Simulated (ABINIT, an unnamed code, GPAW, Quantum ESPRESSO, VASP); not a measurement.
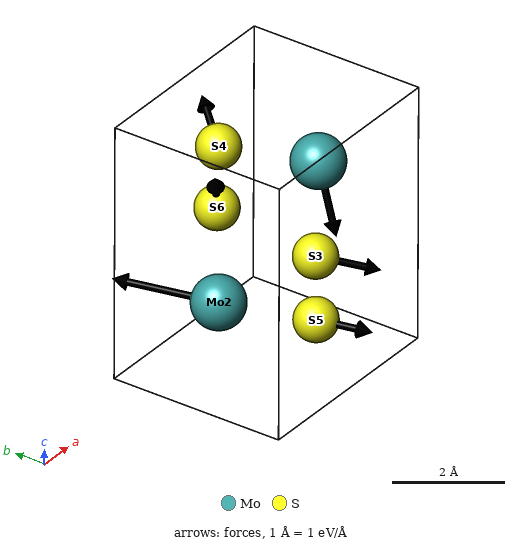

MoS2 (6 atoms) with its atoms moved off their places at random, by some hundredths of an ångström. The arrows are the forces from VASP (PBE potentials, release 64 Mo_sv, S). The parent cell is a structure as deposited in the Crystallography Open Database.

```
Mo S
1.0
     3.16900    0.00000    0.00000
    -1.58450    2.74443    0.00000
     0.00000    0.00000   12.32400
Mo S
2 4
Direct
  0.68274 0.33982 0.75201
  0.33925 0.65234 0.25137
  0.66681 0.34133 0.37882
  0.32838 0.64731 0.87916
  0.67197 0.34127 0.12367
  0.34598 0.67013 0.62281
```

The same cell was run in five programs or potential sets. Alike in all runs: functional PBE; k mesh 10 × 10 × 3 on the run's cell of 6 atoms; occupations fermi-dirac, width 0.05 eV; no spin polarisation; no spin-orbit coupling. The table gives the size of the force on four of the six atoms, with the net force on the cell removed.

| program | force on Mo1 (eV/Å) | force on Mo2 (eV/Å) | force on S3 (eV/Å) | force on S5 (eV/Å) |
| --- | --- | --- | --- | --- |
| VASP (PBE potentials, release 64 Mo_sv, S) | 0.923 | 1.490 | 0.812 | 0.716 |
| Quantum ESPRESSO (SSSP 1.3 efficiency) | 0.926 | 1.495 | 0.813 | 0.715 |
| ABINIT (JTH PAW PBE v2.0) | 0.924 | 1.497 | 0.818 | 0.715 |
| GPAW (PAW data 1.2.1) | ? | ? | ? | ? |
| unnamed code (unnamed-code PAW soft_1) | 0.925 | 1.494 | 0.812 | 0.715 |

Estimate the row of GPAW (PAW data 1.2.1).

0.926 eV/Å on Mo1, 1.494 eV/Å on Mo2, 0.811 eV/Å on S3 and 0.713 eV/Å on S5. The medians of the other rows are 0.925, 1.494, 0.813, 0.715 eV/Å.

How well do the programs agree?

The force on Mo2, the largest, spans 1.490 to 1.497 eV/Å. Against the median force vectors, the rows deviate by 0.007 eV/Å rms as a rule and by 0.011 eV/Å at most. With one functional throughout, the spread comes from potentials, basis sets and numerical settings. Deviations count direction as well as size.

Time and hardware:

|  | VASP | Quantum ESPRESSO | ABINIT | GPAW | unnamed code |
| --- | --- | --- | --- | --- | --- |
| wall time | — | — | — | — | 26 s |
| run on | 1 core | 1 thread | 1 thread | 1 thread | 1 thread |
| processor | AMD EPYC 9R45 (Zen 5) | Arm Neoverse V1 | Arm Neoverse V2 | Arm Neoverse N1 | Intel Xeon at 2.3 GHz |
| launch command | `mpirun -np 1 vasp_std > vasp.out` | `OMP_NUM_THREADS=1 pw.x -in pw.in > pw.out` | `abinit run.abi > log 2>&1` | `OMP_NUM_THREADS=1 python run.py` | `dft run input.yaml --threads 1 --pin off --max-ram 3584MiB --backend cpu --events-out ev --progress --plain --runs-dir out` |

Each time is that of a single run on a shared host, so it is rough. A time includes anything else that the run computed. The unnamed code was a development build. Quantum ESPRESSO was version 7.5.
